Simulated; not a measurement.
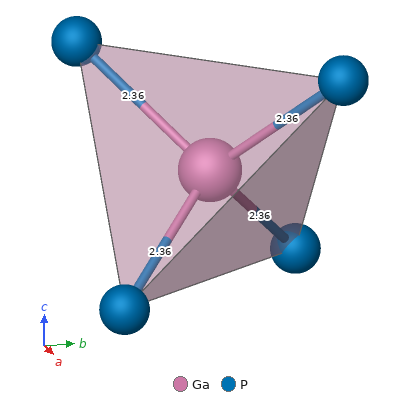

The GaP4 unit about Ga in GaP. Source: a calculation's input that goes back to an entry of the Crystallography Open Database (an earlier step may have relaxed or displaced it).

GaP, space group F-43m (No. 216), a = 5.451 Å, b = 5.451 Å, c = 5.451 Å, α = 90.00°, β = 90.00°, γ = 90.00°

```json
{"site": "Ga", "Wyckoff": "4a", "x": "0.0000", "y": "0.0000", "z": "0.0000"}
{"site": "P", "Wyckoff": "4c", "x": "0.2500", "y": "0.2500", "z": "0.2500"}
```

> Give the distortion indices.

It is closest to the tetrahedron.

| measure | value |
| --- | --- |
| mean bond length | 2.360 Å |
| bond-length distortion index (Baur) | 0.000 |
| effective coordination number (Hoppe) | 4.00 |
| shape measure against the tetrahedron | 0.00 |
| shape measure against the see-saw | 9.79 |
| centre off the ligands' centroid by | 0.00 Å |
| polyhedral volume | 6.75 Å³ |
| quadratic elongation | 1.000 |
| bond-angle variance | 0.0 deg² |
| τ4 | 1.00 |

Run time: the PBEsol single point behind this (2 atoms in its input) needed 2.3 s of wall time on one thread (processor not recorded). The program was a development build.
